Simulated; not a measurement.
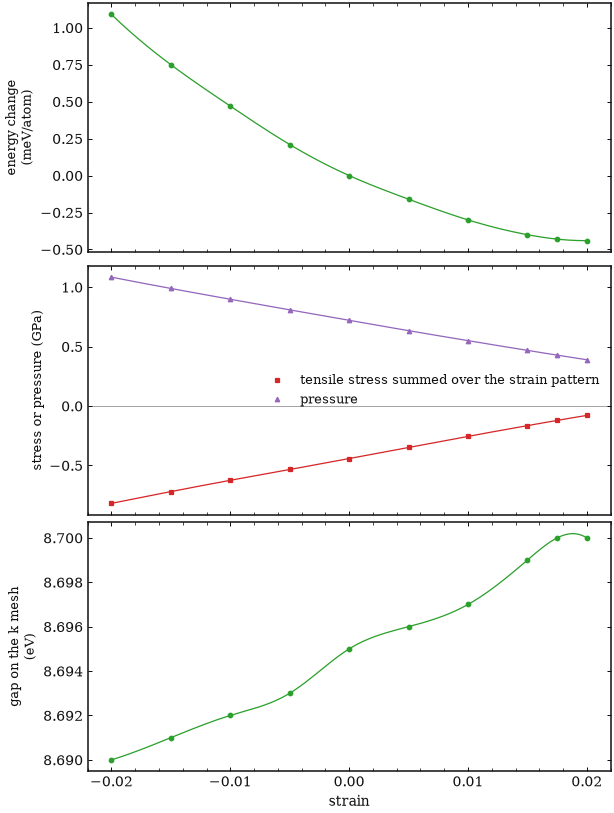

The plot gives the computed energy change, tensile stress summed over the strain pattern, pressure and gap on the k mesh against strain for H, space group Cmce (No. 64).

Starting cell:
```
CELL_PARAMETERS angstrom
2.62348 -2.56690 0.00000
2.62348 2.56690 0.00000
0.00000 0.00000 4.14182
ATOMIC_POSITIONS crystal
H 0.95330 0.04670 0.06851
H 0.45330 0.54670 0.43149
H 0.54670 0.45330 0.56851
H 0.04670 0.95330 0.93149
```

Computed with an electronic-structure code: homogeneous strain of a crystal along one Voigt pattern with engineering shear, fractional coordinates fixed, by plane-wave density functional theory with PAW datasets, free energies less that of the undisturbed cell, pressure positive in compression; scalar-relativistic. Level: LDA, no spin polarisation.

wave cutoff 420 eV; k mesh 6×6×6; occupations Gaussian; smearing width 0.05 eV; k shift (0, 0, 0) (mesh steps); start as given; strain pattern (1, 1, 0, 0, 0, 0) (xx yy zz yz xz xy with engineering shear).

### How does the energy change vary with strain?

It falls from 1.09 meV/atom at strain −0.0200 to −0.44 meV/atom at 0.0200.

### Read off the course of the tensile stress summed over the strain pattern.

It rises from −0.819 GPa at strain −0.0200 to −0.079 GPa at 0.0200.

### Read off the course of the pressure.

It falls from 1.084 GPa at strain −0.0200 to 0.389 GPa at 0.0200.

Caveats: reference crystal is not relaxed.

Run times: 10 of the runs behind this (LDA single point; inputs of 4 atoms) needed 1.1 to 1.6 s of wall time each (median 1.3 s), on one thread (processor not recorded). Launch command: `dft run input.yaml --threads 1 --pin off --max-ram 1228MiB --backend cpu --events-out ev --progress --plain --runs-dir out`. The program was a development build.
